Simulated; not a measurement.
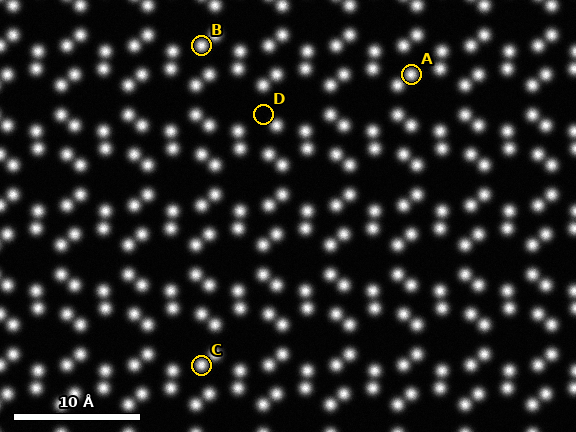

Dark-field STEM-like image of Si (Cmcm, No. 63) along [100]. The image is simulated as a sum over atoms of Z^1.6, blurred by a 0.80 Å probe (no channelling). Shot noise was added.

The sample is 1 repeat (3.9 Å) thick. One point defect was put into the perfect crystal, without relaxing the atoms around it. Brightness is counted from the darkest point of the image. Host structure: coordinates from a relaxation with the program, DFT PBE, scalar-relativistic, plane waves, PAW.

**Which ringed column holds the defect, and does it scatter more or less than its equals?**

D; it scatters less. The column holds 1 atom (Si) through the sample, and one Si atom is missing, so its peak vanishes.

Cost: the PBE cell relaxation behind this (12 atoms in its input) needed 2.3 min of wall time on one thread (processor not recorded). The program was a development build.
